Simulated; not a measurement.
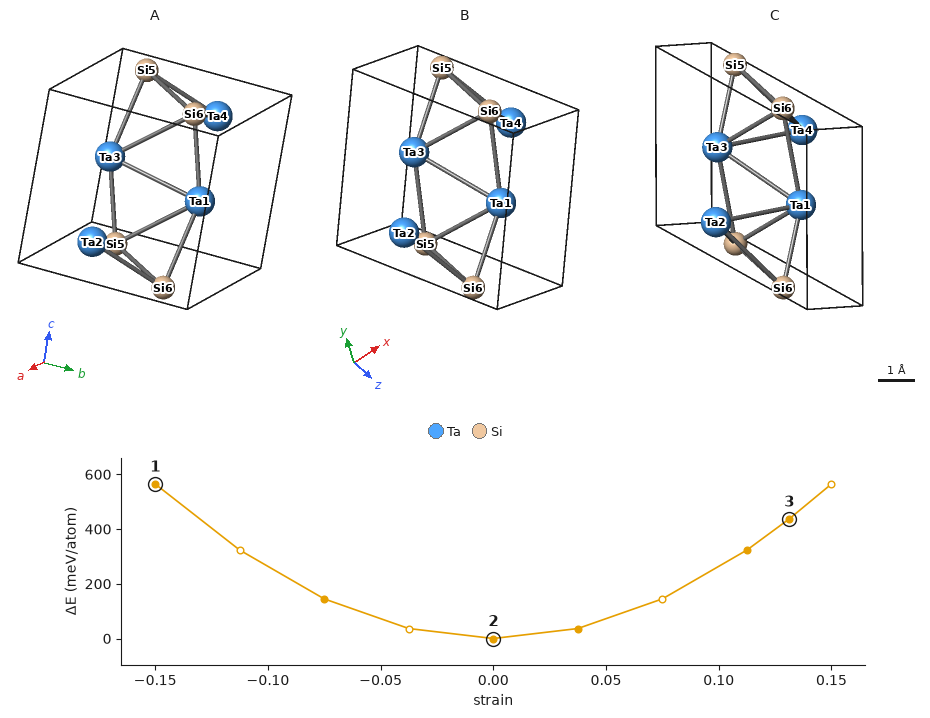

Energy scan for a crystal of Ta2Si (I4/mcm), in which the cell is strained along x and oppositely along y, with the atoms kept at their fractional coordinates. x, y and z are the Cartesian axes of the input. The frames are shuffled; the numbered points of the plot belong to them. Hollow markers are points alike by symmetry, not computed again. The picture is a ball-and-stick view of the cell of the calculation, seen slightly off an axis.

These are results of DFT PBE, scalar-relativistic, plane waves, PAW, not measurements. Set-up: plane-wave cutoff 420 eV; k-point mesh 12 × 12 × 12; occupations gaussian; smearing width 0.15 eV; no spin polarisation. Energies (free energies at the smearing named) are counted from the relaxed crystal.

Match the frames to the points.

Answer. Point 1 is frame C (the strain −0.15, 565 meV/atom); 2 is frame B (the strain 0.00, 0 meV/atom); 3 is frame A (the strain 0.1312, 437 meV/atom). Of the computed points the lowest is at the strain 0.00, 0 meV/atom. The distortion takes the space group from I4/mcm to Ibam. At the strain −0.15 the cell of the drawing goes a 5.063 → 5.105 Å, b 5.063 → 5.105 Å, c 5.063 → 5.105 Å, α 104.6° → 117.9°, β 104.6° → 91.6°, γ 119.7° → 120.3°.

Timing: 6 of the runs behind this (PBE single point; inputs of 6 atoms) needed 37 to 64 s of wall time each (median 46 s), on one thread of Arm Neoverse V2. Launch command: `dft run input.yaml --threads 1 --pin off --max-ram 2560MiB --backend cpu --events-out ev --progress --plain --runs-dir out`. The hosts were shared with other jobs. The program was a development build.
